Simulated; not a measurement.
## Mo5Si: geometry relaxation (part 2 of 2)

Continued. System: Mo5Si (slab, 6 atoms in the cell). Method: DFT PBE, scalar-relativistic, plane waves, PAW, no spin polarisation; cutoff 420 eV, 9×9×1 k-mesh, Gaussian smearing of 0.1 eV. The structure derives from an entry of the Crystallography Open Database. The input holds or restrains some coordinates.

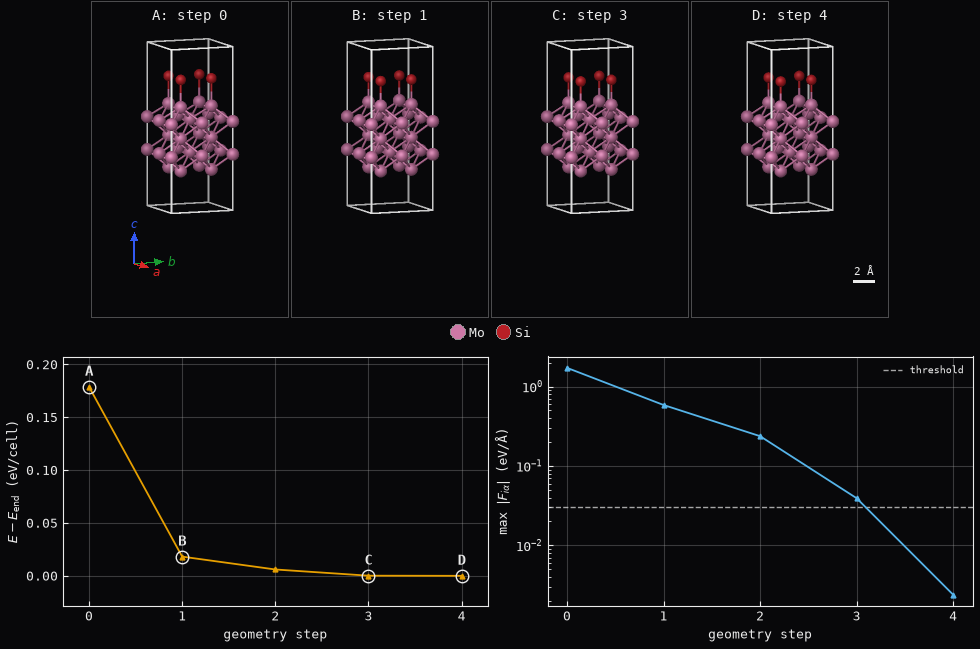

Frames of the restrained relaxation (ball-and-stick view of the 2 × 2 repeat of the cell, with the vacuum cut short, seen slightly off an axis) above the curves, on which the letters mark them (the first geometry is step 0 here and step 1 in the log).

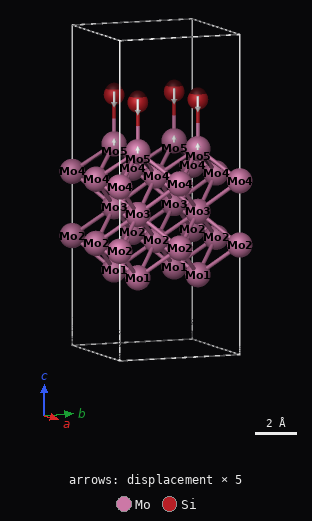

Start (faint) and end (solid) with the displacements as white arrows, magnified 5 times (ball-and-stick view of the 2 × 2 repeat of the cell, with the vacuum cut short, seen slightly off an axis). The energy falls by 0.179 eV per cell of the calculation in 4 geometry steps. Largest force component left free by the constraints: 1.7 eV/Å at the start, 0.0024 eV/Å at the end. The largest move is that of Si6, 0.16 Å. By element the largest moves are Si 0.16 Å, Mo 0.07 Å. The cell doesn't change. Among the contacts that change: Mo5–Si6 2.660 → 2.426 Å, Mo4–Mo5 2.631 → 2.677 Å, Mo3–Mo4 2.775 → 2.764 Å. Among the angles that change: Mo4–Mo5–Mo4 116.3° → 113.2°. (Atoms are counted from 1 in the order of the input.)

```
SCF converged after 6 iterations
Free energy (F): -25411.130075 eV
Harris-Foulkes:  -25411.130075 eV  (|F-HF|=9.06e-10)
Internal energy: -25411.094157 eV  (E = F + TS)
E sigma→0 (E₀):  -25411.112116 eV
Entropy (-TS):   -0.035918 eV (-5.986 meV/atom)
Fermi energy:    4.250970 eV
Dipole field:    D = -0.044521 V/Å  (p = -0.062227 e·Å, saw-weighted, corrected)
Work function:   Φ+ = 5.0783 eV   Φ− = 3.9510 eV
Levels:          The Fermi level and band energies are counted from a zero that moves with the ramp; work functions are not
--- Per-component energies (eV) ---
  E_band       = -1428.450936
  E_kinetic    = 2231.463754
  E_local      = -95215.654851  (includes V_loc(G=0)·N_el)
  E_nonlocal   = 742.572807
  E_hartree    = 46359.753252
  E_xc         = -964.883252
  E_vxc        = -1181.170378  (∫ρ·V_xc dr)
  E_paw        = -16518.601254  (= ΣΔE_a)
  E_vpaw       = -721.971189  (= ΣTr[D̂ρ^β])
  E_aug_tail   = 0.000229  (compensation charges beyond the density's cutoff)
  E_efield     = 0.001385  (sawtooth field / dipole correction)
  E_vefield    = -3.198377  (∫n·V_field dr)
  E_ewald      = 37954.253774
  E_smearing   = -0.035918  (= −TS)
  E_closure    = -0.000000  (closes the sum)
  Σ components = -25411.130075   (vs F -25411.130075, Δ=0.00e0)
--- Forces (eV/Å), atoms counted from 1 ---
  atom   1  Mo     0.00000000     0.00000000     1.23603826
  atom   2  Mo     0.00000000     0.00000000    -1.23294434
  atom   3  Mo     0.00000000     0.00000000    -0.00239260
  atom   4  Mo    -0.00000000     0.00000000     0.00073208
  atom   5  Mo    -0.00000000     0.00000000    -0.00023874
  atom   6  Si    -0.00000000     0.00000000    -0.00115145
  max |Σ_I F_I| component: 4.32e-5 eV/Å
--- Band table (eV; the first three rows and the last of 15) ---
  k-point 0: bands = ["-56.9310", "-56.7072", "-56.5334", "-56.5016", "-56.1984", "-31.1625", "-31.0908", "-31.0908", "-30.9631", "-30.7502", "-30.7502", "-30.7198", "-30.5449", "-30.5449", "-30.4468", "-30.2919", "-30.2919", "-30.1438", "-30.0157", "-30.0157", "-4.0205", "-2.1424", "-0.6619", "-0.5345", "-0.4466", "0.4276", "0.7501", "1.0157", "2.0639", "2.6712", "3.0611", "3.0611", "3.2838", "3.4867", "3.4867", "4.0659", "4.1852", "4.1899", "4.1947", "4.1947", "5.5110", "5.5323", "5.5758", "5.5758", "6.3332"]
  k-point 1: bands = ["-56.9200", "-56.7028", "-56.5307", "-56.5039", "-56.2033", "-31.1930", "-31.1668", "-31.0664", "-30.9250", "-30.8220", "-30.7349", "-30.6634", "-30.6197", "-30.5401", "-30.3851", "-30.3279", "-30.3080", "-30.1232", "-30.0338", "-30.0303", "-3.8664", "-1.9039", "-0.4924", "-0.3995", "-0.2672", "0.5135", "0.8497", "1.0782", "2.0969", "2.6600", "2.7976", "2.8069", "3.0005", "3.5973", "3.6277", "3.7250", "3.8982", "4.2936", "4.7922", "4.7950", "4.9099", "5.2287", "5.7240", "6.1708", "6.3388"]
  k-point 2: bands = ["-56.8904", "-56.6921", "-56.5355", "-56.4982", "-56.2169", "-31.3046", "-31.2601", "-30.9979", "-30.9212", "-30.9036", "-30.6957", "-30.6779", "-30.6450", "-30.5252", "-30.3924", "-30.3542", "-30.3213", "-30.0981", "-30.0846", "-30.0511", "-3.4244", "-1.2735", "-0.2723", "-0.1406", "0.3178", "0.6130", "0.7353", "1.6535", "2.1814", "2.2633", "2.6783", "2.7407", "3.1819", "3.2596", "3.4323", "3.4961", "3.8636", "4.7424", "4.7521", "5.0112", "5.1606", "5.2523", "5.3392", "5.6735", "6.3198"]
  k-point 14: bands = ["-56.7990", "-56.6550", "-56.5568", "-56.4402", "-56.2332", "-31.4672", "-31.4539", "-31.1184", "-31.0653", "-30.9087", "-30.8637", "-30.7653", "-30.7019", "-30.6435", "-30.5282", "-30.3748", "-30.3633", "-30.3387", "-30.0808", "-30.0806", "-0.6984", "-0.1390", "0.0388", "0.9829", "1.1122", "1.2897", "1.3988", "1.5274", "1.6380", "2.0995", "2.1122", "2.3044", "3.0806", "3.1017", "4.0778", "4.1135", "4.9073", "5.6409", "5.7696", "6.0156", "6.1857", "6.2570", "6.3355", "6.6094", "6.6665"]
--- Relaxed structure (5 steps of the walk, 5 accepted, 0 SCFs on fresh bases) ---
  F+E_penalty+E_count = -25411.13007514 eV   max|allowed force component| = 2.393e-3 eV/Å
  atoms:
    - { symbol: Mo, position: [0.5, 0.5, 0.3356912984] }
    - { symbol: Mo, position: [0.0, 0.0, 0.3980991023] }
    - { symbol: Mo, position: [0.5, 0.5, 0.45909915386958117] }
    - { symbol: Mo, position: [6.855596858341498e-35, 0.0, 0.5233651188394058] }
    - { symbol: Mo, position: [0.5, 0.5, 0.5815810414307503] }
    - { symbol: Si, position: [0.5, 0.5, 0.6773896351699078] }
```

## Trajectory as extended XYZ (Å, eV, eV/Å), 5 frames, from step=1 to step=5
```
6
Lattice="3.1604 0.0000 0.0000 0.0000 3.1604 0.0000 0.0000 0.0000 25.3209" Properties=species:S:1:pos:R:3:forces:R:3 step=1 energy=-25410.95117
Mo    1.5802    1.5802    8.5000    0.0000   0.0000   1.1347
Mo    0.0000    0.0000   10.0802    0.0000   0.0000  -1.1202
Mo    1.5802    1.5802   11.6195    0.0000   0.0000  -0.0868
Mo    0.0000    0.0000   13.2644    0.0000   0.0000  -0.5571
Mo    1.5802    1.5802   14.6528    0.0000   0.0000   1.7179
Si    1.5802    1.5802   17.3128    0.0000   0.0000  -1.0884
6
Lattice="3.1604 0.0000 0.0000 0.0000 3.1604 0.0000 0.0000 0.0000 25.3209" Properties=species:S:1:pos:R:3:forces:R:3 step=2 energy=-25411.11191
Mo    1.5802    1.5802    8.5000    0.0000   0.0000   1.2129
Mo    0.0000    0.0000   10.0802    0.0000   0.0000  -1.2502
Mo    1.5802    1.5802   11.6144    0.0000   0.0000   0.4001
Mo    0.0000    0.0000   13.2695    0.0000   0.0000   0.1101
Mo    1.5802    1.5802   14.7912    0.0000   0.0000  -0.5854
Si    1.5802    1.5802   17.1964    0.0000   0.0000   0.1150
6
Lattice="3.1604 0.0000 0.0000 0.0000 3.1604 0.0000 0.0000 0.0000 25.3209" Properties=species:S:1:pos:R:3:forces:R:3 step=3 energy=-25411.12407
Mo    1.5802    1.5802    8.5000    0.0000   0.0000   1.2295
Mo    0.0000    0.0000   10.0802    0.0000   0.0000  -1.3103
Mo    1.5802    1.5802   11.6251    0.0000   0.0000  -0.2371
Mo    0.0000    0.0000   13.2260    0.0000   0.0000   0.1016
Mo    1.5802    1.5802   14.6879    0.0000   0.0000   0.1051
Si    1.5802    1.5802   17.1031    0.0000   0.0000   0.1110
6
Lattice="3.1604 0.0000 0.0000 0.0000 3.1604 0.0000 0.0000 0.0000 25.3209" Properties=species:S:1:pos:R:3:forces:R:3 step=4 energy=-25411.12995
Mo    1.5802    1.5802    8.5000    0.0000   0.0000   1.2444
Mo    0.0000    0.0000   10.0802    0.0000   0.0000  -1.2172
Mo    1.5802    1.5802   11.6271    0.0000   0.0000  -0.0214
Mo    0.0000    0.0000   13.2540    0.0000   0.0000  -0.0018
Mo    1.5802    1.5802   14.7280    0.0000   0.0000   0.0354
Si    1.5802    1.5802   17.1587    0.0000   0.0000  -0.0393
6
Lattice="3.1604 0.0000 0.0000 0.0000 3.1604 0.0000 0.0000 0.0000 25.3209" Properties=species:S:1:pos:R:3:forces:R:3 step=5 energy=-25411.13008
Mo    1.5802    1.5802    8.5000    0.0000   0.0000   1.2360
Mo    0.0000    0.0000   10.0802    0.0000   0.0000  -1.2329
Mo    1.5802    1.5802   11.6248    0.0000   0.0000  -0.0024
Mo    0.0000    0.0000   13.2521    0.0000   0.0000   0.0007
Mo    1.5802    1.5802   14.7261    0.0000   0.0000  -0.0002
Si    1.5802    1.5802   17.1521    0.0000   0.0000  -0.0012
```

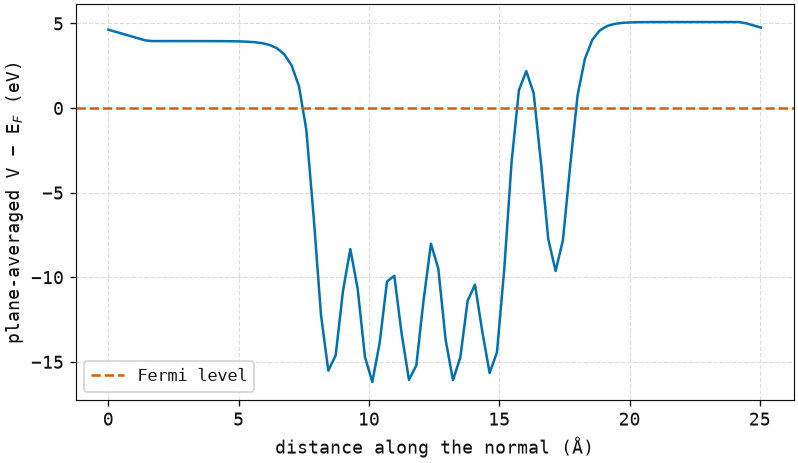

Plane average of the electrostatic potential energy of an electron across the cell, from the Fermi level. The vacuum level lies 5.08 eV above the Fermi level on the upper side and 3.95 eV on the lower.

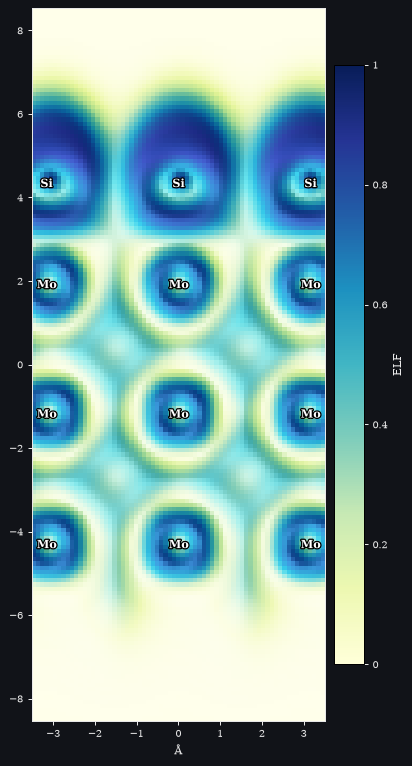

ELF on the (010) plane of the calculation cell, a cut from vacuum to vacuum. Atoms in the plane: Mo and Si. Si–Mo (2.43 Å): the ELF is about 0.50 at the midpoint. The strong features right at Mo lie inside the PAW spheres (semicore, d or f shells) and say nothing about bonding. In a PAW calculation such maps are meaningful between the atoms, not at the nuclei.

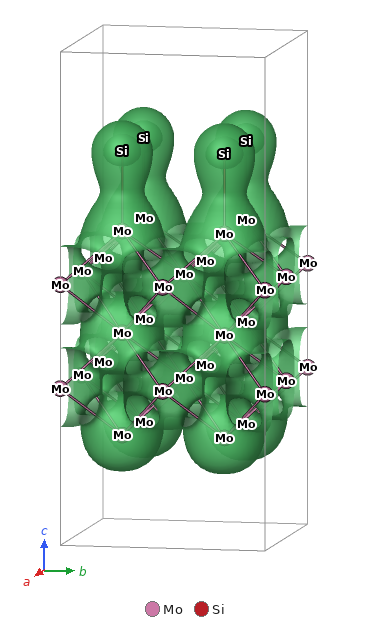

Isosurface of the valence electron density at 0.3 e/Å³ (green), seen slightly off an axis. Sticks mark near contacts. At this value the density is joined into sheets; it holds about 85 % of the electrons treated as valence (semicore included). On the grid the lowest density along these lines, outside the cores, is 0.55 e/Å³ (Si–Mo, 2.43 Å), 0.42 e/Å³ (Mo–Mo, 2.68 Å) and 0.39 e/Å³ (Mo–Mo, 2.74 Å).

This output came from the following input.

## The input
```yaml
crystal:
  lattice:
    - [3.1604413623, 0.0, 0.0]
    - [0.0, 3.1604413623, 0.0]
    - [0.0, 0.0, 25.3208827246]
  atoms:
    - { symbol: Mo, position: [0.5, 0.5, 0.3356912984] }
    - { symbol: Mo, position: [0.0, 0.0, 0.3980991023] }
    - { symbol: Mo, position: [0.5, 0.5, 0.458891202] }
    - { symbol: Mo, position: [0.0, 0.0, 0.52385314] }
    - { symbol: Mo, position: [0.5, 0.5, 0.5786861018] }
    - { symbol: Si, position: [0.5, 0.5, 0.6837377316] }
basis:
  ecutwfc: 420
kpoints:
  mp_grid: { grid: [9, 9, 1] }
hamiltonian:
  xc: pbe
scf:
  occupations: { method: gaussian, width: 0.1 }
output:
  forces: true
  eigenvalues: true
  write_density: true
  write_potential: true
  elf: true
  volumetric_format: npy
relax:
  adjacent_minimum: "off"
  f_tol: 0.03
  max_steps: 70
  constraints: [{ sites: [0, 1] }]
efield:
  axis: 3
  dipole_correction: true
```

Command:
```bash
dft run input.yaml --threads 1 --pin off --max-ram 2560MiB --backend cpu --events-out ev --progress --plain --runs-dir out
```

## Summary

| quantity | value |
| --- | --- |
| outcome | converged under the restraints of the input |
| electrons treated | 74 |
| free energy | −25411.1301 eV |
| work function, top face | 5.08 eV |
| work function, bottom face | 3.95 eV |
| Fermi energy | 4.251 eV |
| gap on the k-point mesh | none (metallic) |
| final volume | 252.91 Å³ |
| work function (upper face) | 5.08 eV |
| largest force (length of the vector) at the end, held atoms and coordinates included | 1.236 eV/Å |
| hardware | 1 thread of Arm Neoverse V2, 128 GiB of memory available, shared host |
| wall time | 1.7 min |
| peak memory | 0.47 GiB |
